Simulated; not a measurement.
**Geometry relaxation of In15Se16 (part 3 of 3)**

In15Se16 (defect cell, 31 atoms in the cell); DFT PBE, scalar-relativistic, plane waves, PAW; cutoff 420 eV, 3×3×1 k-mesh, Gaussian smearing of 0.05 eV, collinear spins. The structure derives from a Materials Project entry. The run did not end well.

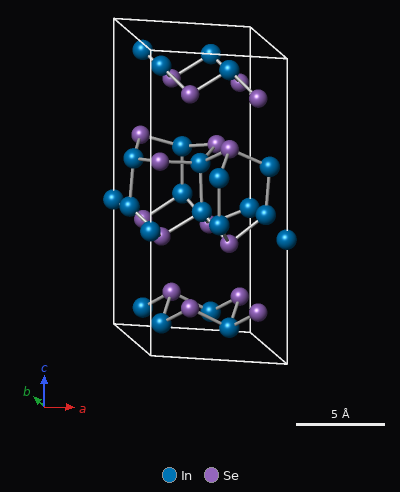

*The geometry at step 7 of the log (ball-and-stick view of the cell of the calculation, seen slightly off an axis).*

### Trajectory as extended XYZ, continued
```
31
Lattice="8.0947 0.0000 0.0000 -4.0473 7.0102 0.0000 0.0000 0.0000 18.0521" Properties=species:S:1:pos:R:3:forces:R:3 step=3 energy=-171486.56373
In   -1.9840    3.5066   10.5740    0.0364   0.0899   0.2019
In    4.0552   -0.0426   10.5806    0.0144  -0.0747   0.1602
In    1.9946    3.5103   10.5702   -0.0600   0.0541   0.2289
In   -0.0064    0.0051    7.5127    0.0593  -0.0556  -0.2918
In   -2.0924    3.4669    7.7639   -0.0737  -0.0180  -0.0748
In    4.0471    0.0704    7.7684   -0.0157   0.0753  -0.0720
In    2.0971    3.4618    7.7624    0.0692  -0.0391  -0.0737
In   -0.0001    2.3418   16.6254    0.0010  -0.0015  -0.0333
In   -2.0190    5.8389   16.6261   -0.0024   0.0008  -0.0317
In    4.0477    2.3361   16.6285   -0.0009   0.0011  -0.0404
In    2.0190    5.8391   16.6257    0.0024  -0.0003  -0.0328
In    0.0004    2.3405    1.3997   -0.0011   0.0040   0.0609
In   -2.0205    5.8395    1.4008    0.0047  -0.0019   0.0582
In    4.0471    2.3368    1.4010    0.0012  -0.0016   0.0616
In    2.0206    5.8391    1.4002   -0.0048  -0.0006   0.0598
Se    2.0224    1.1672   15.3359    0.0000  -0.0003   0.0388
Se   -0.0001    4.6735   15.3237   -0.0001   0.0001   0.0207
Se    6.0725    1.1672   15.3352    0.0000  -0.0002   0.0402
Se    4.0474    4.6747   15.3362    0.0002   0.0003   0.0382
Se    2.0215    1.1671    2.7038    0.0069   0.0039  -0.0628
Se    0.0001    4.6730    2.7232    0.0002  -0.0001  -0.0854
Se    6.0733    1.1669    2.7028   -0.0068   0.0039  -0.0617
Se    4.0473    4.6755    2.7045   -0.0001  -0.0079  -0.0632
Se    0.0008    2.0516   11.4459    0.0439   0.1187  -0.1735
Se   -2.2303    5.9633   11.4590    0.0504  -0.1170  -0.1423
Se    4.0520    2.3271   11.7843   -0.0105   0.0381   0.0245
Se    2.2555    5.9671   11.4526   -0.0749  -0.1114  -0.1673
Se   -0.0004    2.3932    6.4329    0.0086  -0.1090   0.0788
Se   -1.9726    5.8121    6.4197   -0.1588   0.0822   0.1649
Se    4.0517    2.3272    6.3017   -0.0062   0.0115   0.0679
Se    1.9740    5.8105    6.4295    0.1174   0.0552   0.1013
31
Lattice="8.0947 0.0000 0.0000 -4.0473 7.0102 0.0000 0.0000 0.0000 18.0521" Properties=species:S:1:pos:R:3:forces:R:3 step=4 energy=-171486.62994
In   -2.0058    3.4931   10.6594    0.1256   0.1454   0.2375
In    4.0481   -0.0277   10.6749    0.0381  -0.1527   0.2138
In    2.0273    3.4952   10.6496   -0.1754   0.1197   0.2658
In   -0.0087    0.0115    7.4369    0.0421  -0.0397  -0.1057
In   -2.1392    3.4422    7.8336   -0.0093  -0.0108  -0.0392
In    4.0460    0.1283    7.8459    0.0058   0.0187  -0.0396
In    2.1422    3.4359    7.8268    0.0036  -0.0041  -0.0480
In    0.0007    2.3457   16.6095   -0.0016  -0.0129  -0.0175
In   -2.0162    5.8366   16.6091   -0.0097   0.0063  -0.0158
In    4.0470    2.3368   16.6113    0.0018  -0.0020  -0.0236
In    2.0164    5.8359   16.6093    0.0098   0.0082  -0.0171
In   -0.0003    2.3369    1.3795    0.0017   0.0222   0.0059
In   -2.0225    5.8410    1.3793    0.0174  -0.0111   0.0053
In    4.0480    2.3355    1.3801   -0.0016   0.0019  -0.0032
In    2.0228    5.8415    1.3794   -0.0174  -0.0131   0.0055
Se    2.0213    1.1663   15.3266    0.0048   0.0043  -0.0010
Se   -0.0001    4.6733   15.3018    0.0009  -0.0010   0.0120
Se    6.0737    1.1663   15.3283   -0.0051   0.0034  -0.0037
Se    4.0476    4.6758   15.3255   -0.0009  -0.0062   0.0007
Se    2.0233    1.1678    2.6728   -0.0043  -0.0038   0.0119
Se    0.0003    4.6728    2.6835   -0.0008   0.0007   0.0043
Se    6.0717    1.1676    2.6742    0.0041  -0.0026   0.0086
Se    4.0473    4.6732    2.6720    0.0009   0.0060   0.0138
Se    0.0054    1.9528   11.2765    0.0496   0.3278  -0.1733
Se   -2.3193    6.0062   11.3344    0.2647  -0.2372  -0.1304
Se    4.0536    2.3274   11.9227   -0.0016   0.0013  -0.0562
Se    2.3416    6.0137   11.3038   -0.2889  -0.2248  -0.1650
Se   -0.0015    2.4309    6.5006    0.0022  -0.0808   0.0181
Se   -1.9445    5.7991    6.5134   -0.1506   0.0843   0.0365
Se    4.0517    2.3287    6.3004    0.0029  -0.0045  -0.0223
Se    1.9435    5.7971    6.5095    0.0914   0.0574   0.0221
31
Lattice="8.0947 0.0000 0.0000 -4.0473 7.0102 0.0000 0.0000 0.0000 18.0521" Properties=species:S:1:pos:R:3:forces:R:3 step=5 energy=-171486.66848
In   -1.9992    3.4790   10.7077    0.1094   0.1234   0.1050
In    4.0557   -0.0321   10.7258    0.0261  -0.1386   0.0975
In    2.0283    3.4876   10.6963   -0.1402   0.0930   0.1214
In   -0.0195    0.0301    7.4128    0.0220  -0.0116  -0.0352
In   -2.1647    3.4454    7.8639    0.0119  -0.0116  -0.0125
In    4.0378    0.1532    7.8788    0.0105   0.0060  -0.0075
In    2.1598    3.4358    7.8535   -0.0206   0.0062  -0.0318
In   -0.0008    2.3351   16.5989    0.0053   0.0289   0.0029
In   -2.0238    5.8418   16.6002    0.0195  -0.0148  -0.0025
In    4.0483    2.3352   16.5951   -0.0049   0.0061   0.0116
In    2.0240    5.8429   16.5993   -0.0194  -0.0209   0.0006
In    0.0013    2.3484    1.3711   -0.0047  -0.0255  -0.0100
In   -2.0141    5.8351    1.3725   -0.0171   0.0128  -0.0142
In    4.0462    2.3376    1.3665    0.0049  -0.0058  -0.0049
In    2.0144    5.8337    1.3716    0.0171   0.0184  -0.0114
Se    2.0225    1.1672   15.3106   -0.0097  -0.0076   0.0000
Se    0.0001    4.6730   15.3092   -0.0012   0.0013  -0.0244
Se    6.0724    1.1671   15.3078    0.0092  -0.0060   0.0050
Se    4.0474    4.6744   15.3117    0.0011   0.0126  -0.0023
Se    2.0220    1.1666    2.6572    0.0092   0.0086   0.0220
Se    0.0000    4.6730    2.6917    0.0017  -0.0018  -0.0182
Se    6.0729    1.1667    2.6537   -0.0097   0.0066   0.0276
Se    4.0476    4.6751    2.6591   -0.0021  -0.0128   0.0191
Se    0.0147    1.9112   11.1762    0.0296   0.2276  -0.0825
Se   -2.3074    5.9869   11.3116    0.2025  -0.1653  -0.0269
Se    4.0546    2.3253   11.9664    0.0098  -0.0251  -0.0246
Se    2.3606    6.0082   11.2373   -0.2169  -0.1470  -0.0650
Se   -0.0068    2.4561    6.5333    0.0007  -0.0329  -0.0243
Se   -1.9554    5.8113    6.5507   -0.0834   0.0468   0.0058
Se    4.0502    2.3315    6.2977   -0.0028   0.0020  -0.0119
Se    1.9326    5.8050    6.5425    0.0423   0.0267  -0.0082
31
Lattice="8.0947 0.0000 0.0000 -4.0473 7.0102 0.0000 0.0000 0.0000 18.0521" Properties=species:S:1:pos:R:3:forces:R:3 step=6 energy=-171486.69413
In   -1.9662    3.4663   10.7474    0.0016  -0.0289  -0.1473
In    4.0741   -0.0795   10.7717   -0.0212   0.0140  -0.1392
In    2.0254    3.4724   10.7281    0.0028  -0.0365  -0.0985
In   -0.0471    0.0822    7.3677    0.0032   0.0103  -0.0058
In   -2.1755    3.4589    7.8791   -0.0168   0.0023   0.0650
In    4.0275    0.1800    7.9047   -0.0065   0.0126   0.0737
In    2.1396    3.4596    7.8523    0.0080   0.0075   0.0128
In    0.0027    2.3556   16.5906   -0.0077  -0.0549   0.0268
In   -2.0103    5.8314   16.5843   -0.0395   0.0274   0.0261
In    4.0442    2.3399   16.5965    0.0089  -0.0100   0.0086
In    2.0100    5.8281   16.5880    0.0397   0.0363   0.0253
In   -0.0029    2.3257    1.3650    0.0096   0.0530  -0.0163
In   -2.0308    5.8471    1.3590    0.0362  -0.0263  -0.0119
In    4.0493    2.3336    1.3705   -0.0095   0.0113  -0.0339
In    2.0302    5.8501    1.3626   -0.0361  -0.0372  -0.0141
Se    2.0201    1.1664   15.3133    0.0150   0.0165  -0.0243
Se    0.0000    4.6727   15.2643    0.0041  -0.0041   0.0365
Se    6.0740    1.1663   15.3220   -0.0170   0.0120  -0.0365
Se    4.0469    4.6764   15.3081   -0.0052  -0.0226  -0.0172
Se    2.0243    1.1683    2.6643   -0.0211  -0.0164  -0.0049
Se   -0.0005    4.6738    2.6413   -0.0021   0.0028   0.0593
Se    6.0693    1.1687    2.6721    0.0198  -0.0135  -0.0170
Se    4.0471    4.6724    2.6600    0.0019   0.0268   0.0016
Se    0.0370    1.8814   11.0812   -0.0110  -0.1021   0.0207
Se   -2.2332    5.9165   11.4095   -0.0220   0.0553   0.1626
Se    4.0687    2.3011   11.9607    0.0041  -0.0218   0.0453
Se    2.3564    5.9589   11.2242    0.0720   0.0689   0.0856
Se   -0.0245    2.5013    6.5041   -0.0024   0.0285  -0.0357
Se   -1.9878    5.8458    6.5875    0.0166  -0.0002  -0.0268
Se    4.0382    2.3492    6.3063   -0.0052  -0.0036  -0.0002
Se    1.9153    5.8365    6.5442   -0.0201  -0.0075  -0.0200
31
Lattice="8.0947 0.0000 0.0000 -4.0473 7.0102 0.0000 0.0000 0.0000 18.0521" Properties=species:S:1:pos:R:3:forces:R:3 step=7 energy=-171486.72074
In   -1.9373    3.4530   10.7404   -0.0953  -0.0301  -0.1741
In    4.0890   -0.1257   10.7762   -0.0795   0.0854  -0.1559
In    2.0253    3.4496   10.7123    0.0833  -0.0678  -0.1004
In   -0.0638    0.1291    7.3230    0.0008   0.0192  -0.0177
In   -2.1822    3.4819    7.8743   -0.0276   0.0238   0.0670
In    4.0160    0.1978    7.9166   -0.0199   0.0013   0.0738
In    2.1149    3.4899    7.8274    0.0228   0.0126   0.0102
In   -0.0019    2.3314   16.5946    0.0063   0.0443   0.0075
In   -2.0294    5.8441   16.5892    0.0315  -0.0227  -0.0027
In    4.0464    2.3361   16.5867   -0.0051   0.0077   0.0173
In    2.0269    5.8449   16.5921   -0.0313  -0.0301   0.0016
In   -0.0001    2.3497    1.3695   -0.0054  -0.0405  -0.0067
In   -2.0153    5.8356    1.3650   -0.0293   0.0214  -0.0136
In    4.0439    2.3389    1.3612    0.0054  -0.0067   0.0047
In    2.0129    5.8345    1.3675    0.0293   0.0278  -0.0079
Se    2.0210    1.1699   15.2986   -0.0138  -0.0138   0.0145
Se   -0.0002    4.6721   15.3072   -0.0030   0.0046  -0.0161
Se    6.0706    1.1688   15.2971    0.0121  -0.0100   0.0230
Se    4.0447    4.6729   15.2986    0.0018   0.0193   0.0116
Se    2.0214    1.1661    2.6564    0.0059   0.0120  -0.0003
Se   -0.0023    4.6755    2.6880    0.0049  -0.0054  -0.0321
Se    6.0695    1.1679    2.6533   -0.0071   0.0059   0.0046
Se    4.0470    4.6762    2.6579   -0.0058  -0.0137  -0.0036
Se    0.0513    1.8501   11.0445   -0.0029  -0.2536  -0.0190
Se   -2.1597    5.8521   11.5620   -0.0623   0.0935   0.1755
Se    4.0839    2.2748   11.9272   -0.0088   0.0017   0.0413
Se    2.3522    5.9120   11.2696    0.1818   0.1190   0.0806
Se   -0.0443    2.5464    6.4563    0.0026   0.0308  -0.0095
Se   -2.0040    5.8766    6.5848    0.0230  -0.0102  -0.0107
Se    4.0277    2.3626    6.3096    0.0007  -0.0031   0.0334
Se    1.8975    5.8725    6.5235   -0.0150  -0.0227   0.0039
31
Lattice="8.0947 0.0000 0.0000 -4.0473 7.0102 0.0000 0.0000 0.0000 18.0521" Properties=species:S:1:pos:R:3:forces:R:3 step=8 energy=-171486.76670
In   -1.9161    3.4350   10.7250   -0.1674   0.0657  -0.0828
In    4.0971   -0.1584   10.7809   -0.1307   0.0888  -0.0631
In    2.0232    3.4220   10.6921    0.1248  -0.0407  -0.0424
In   -0.0759    0.1803    7.2713   -0.0074   0.0488   0.0034
In   -2.1969    3.5179    7.8794   -0.0034   0.0453   0.0065
In    3.9981    0.2086    7.9424   -0.0253  -0.0266   0.0171
In    2.1044    3.5197    7.8102   -0.0016   0.0255  -0.0128
In   -0.0021    2.3360   16.5984    0.0035   0.0281  -0.0119
In   -2.0284    5.8420   16.5906    0.0193  -0.0148  -0.0168
In    4.0444    2.3372   16.5879   -0.0027   0.0051  -0.0067
In    2.0233    5.8419   16.5945   -0.0199  -0.0193  -0.0151
In   -0.0015    2.3469    1.3702   -0.0042  -0.0203   0.0155
In   -2.0192    5.8379    1.3646   -0.0133   0.0108   0.0091
In    4.0425    2.3389    1.3605    0.0035  -0.0042   0.0150
In    2.0145    5.8371    1.3676    0.0133   0.0160   0.0131
Se    2.0178    1.1689   15.3017   -0.0036  -0.0065   0.0204
Se   -0.0014    4.6725   15.3037   -0.0037   0.0039  -0.0023
Se    6.0712    1.1681   15.3024    0.0036  -0.0038   0.0277
Se    4.0433    4.6749   15.3001    0.0019   0.0068   0.0182
Se    2.0210    1.1674    2.6594    0.0015   0.0047  -0.0076
Se   -0.0031    4.6760    2.6855    0.0018  -0.0021  -0.0447
Se    6.0669    1.1693    2.6564   -0.0013   0.0013  -0.0042
Se    4.0454    4.6750    2.6600   -0.0026  -0.0056  -0.0103
Se    0.0589    1.7799   10.9472    0.0335  -0.2322  -0.0500
Se   -2.0881    5.7885   11.7344    0.0339  -0.0047   0.0704
Se    4.0939    2.2576   11.9082   -0.0116   0.0035   0.0109
Se    2.3639    5.8801   11.2967    0.1301   0.0369   0.0548
Se   -0.0635    2.6056    6.4258    0.0017   0.0122   0.0022
Se   -2.0153    5.9078    6.5735    0.0079  -0.0114   0.0068
Se    4.0246    2.3660    6.3249    0.0131   0.0058   0.0563
Se    1.8785    5.9066    6.5152    0.0050  -0.0171   0.0232
31
Lattice="8.0947 0.0000 0.0000 -4.0473 7.0102 0.0000 0.0000 0.0000 18.0521" Properties=species:S:1:pos:R:3:forces:R:3 step=9 energy=-171486.81153
In   -1.9205    3.4036   10.6981   -0.0953   0.2034   0.0658
In    4.0943   -0.1727   10.7865   -0.1794  -0.0433   0.0713
In    2.0374    3.3804   10.6729    0.0684   0.0167  -0.0034
In   -0.0867    0.2520    7.2442   -0.0097   0.0778   0.1305
In   -2.1992    3.5728    7.8783   -0.0096   0.0415  -0.0517
In    3.9737    0.2021    7.9670   -0.0146  -0.0153  -0.0486
In    2.0935    3.5529    7.7986    0.0031   0.0265  -0.0423
In   -0.0013    2.3419   16.6005    0.0005   0.0098  -0.0054
In   -2.0273    5.8395   16.5898    0.0057  -0.0049  -0.0088
In    4.0430    2.3386   16.5917   -0.0006   0.0014  -0.0044
In    2.0192    5.8372   16.5946   -0.0080  -0.0066  -0.0046
In   -0.0026    2.3429    1.3710   -0.0028  -0.0018   0.0094
In   -2.0237    5.8408    1.3627   -0.0009   0.0004   0.0089
In    4.0420    2.3383    1.3632    0.0010   0.0001   0.0094
In    2.0173    5.8406    1.3665    0.0004   0.0035   0.0060
Se    2.0170    1.1689   15.3073   -0.0006   0.0002   0.0090
Se   -0.0036    4.6734   15.2990    0.0032   0.0001  -0.0026
Se    6.0711    1.1680   15.3115    0.0023  -0.0022   0.0097
Se    4.0423    4.6746   15.3030   -0.0010   0.0009   0.0079
Se    2.0199    1.1677    2.6612    0.0023  -0.0002  -0.0021
Se   -0.0038    4.6770    2.6747   -0.0021   0.0008  -0.0222
Se    6.0663    1.1694    2.6590    0.0005   0.0010   0.0024
Se    4.0443    4.6753    2.6603    0.0025  -0.0028  -0.0020
Se    0.0640    1.6954   10.7998    0.0312  -0.1719  -0.0872
Se   -2.0080    5.7082   11.8950    0.1303  -0.1181  -0.1420
Se    4.1010    2.2396   11.9225   -0.0126  -0.0043  -0.0448
Se    2.3650    5.8430   11.3229    0.0591  -0.0382   0.0655
Se   -0.0765    2.6727    6.3917    0.0037   0.0448  -0.0014
Se   -2.0411    5.9506    6.5540    0.0475  -0.0188   0.0126
Se    4.0286    2.3683    6.3625    0.0020   0.0100   0.0340
Se    1.8762    5.9445    6.5206   -0.0263  -0.0104   0.0311
31
Lattice="8.0947 0.0000 0.0000 -4.0473 7.0102 0.0000 0.0000 0.0000 18.0521" Properties=species:S:1:pos:R:3:forces:R:3 step=10 energy=-171486.87544
In   -1.9142    3.3673   10.6650   -0.0841   0.1883   0.0561
In    4.0897   -0.2144   10.7967   -0.1366  -0.0577   0.0827
In    2.0341    3.3401   10.6541    0.0935   0.0223  -0.0667
In   -0.0890    0.3390    7.2970    0.0020   0.1271   0.3354
In   -2.2144    3.6257    7.8640    0.0342   0.0522  -0.0767
In    3.9554    0.2171    7.9893    0.0060  -0.0542  -0.0691
In    2.0987    3.5895    7.7857   -0.0346   0.0539  -0.0715
In   -0.0010    2.3463   16.6031   -0.0021  -0.0037   0.0065
In   -2.0254    5.8370   16.5880   -0.0060   0.0006   0.0050
In    4.0434    2.3389   16.5958    0.0021   0.0011   0.0048
In    2.0163    5.8339   16.5965    0.0033   0.0016   0.0066
In   -0.0036    2.3409    1.3728   -0.0007   0.0048   0.0043
In   -2.0263    5.8423    1.3606    0.0043  -0.0022   0.0038
In    4.0428    2.3381    1.3670   -0.0007   0.0005   0.0031
In    2.0194    5.8429    1.3674   -0.0044  -0.0014   0.0016
Se    2.0169    1.1700   15.3130    0.0019   0.0018  -0.0073
Se   -0.0031    4.6732   15.2953    0.0065  -0.0018  -0.0024
Se    6.0719    1.1671   15.3186   -0.0003   0.0000  -0.0086
Se    4.0408    4.6737   15.3069   -0.0006  -0.0024  -0.0069
Se    2.0195    1.1670    2.6617    0.0027  -0.0003   0.0007
Se   -0.0047    4.6784    2.6667   -0.0013   0.0011   0.0003
Se    6.0668    1.1693    2.6627   -0.0002   0.0011   0.0041
Se    4.0447    4.6759    2.6611    0.0029  -0.0025   0.0016
Se    0.0685    1.5968   10.6308   -0.0202  -0.1398  -0.0990
Se   -1.9605    5.6257   11.9642    0.1576  -0.1649  -0.2080
Se    4.1050    2.2130   11.8994   -0.0153  -0.0238   0.0094
Se    2.3607    5.7906   11.3739   -0.0325  -0.0587   0.0772
Se   -0.0825    2.7358    6.3809    0.0098   0.1064  -0.0449
Se   -2.0723    6.0102    6.5617    0.0856  -0.0463   0.0045
Se    4.0282    2.3745    6.3740   -0.0109   0.0312   0.0305
Se    1.8955    6.0019    6.5567   -0.0619  -0.0341   0.0230
```

### What the run reported

| quantity | value |
| --- | --- |
| outcome | stopped at the time limit |
| wall time | 41 min (CPU time 2.7 h) |
| peak memory | 5.7 GiB |

### What went wrong

The run was cut off by its time limit, so the output is incomplete. Warnings of the run: starting moments were lost or changed.

Hardware: 4 threads of Arm Neoverse V2. The host was shared with other jobs. The program was a development build.
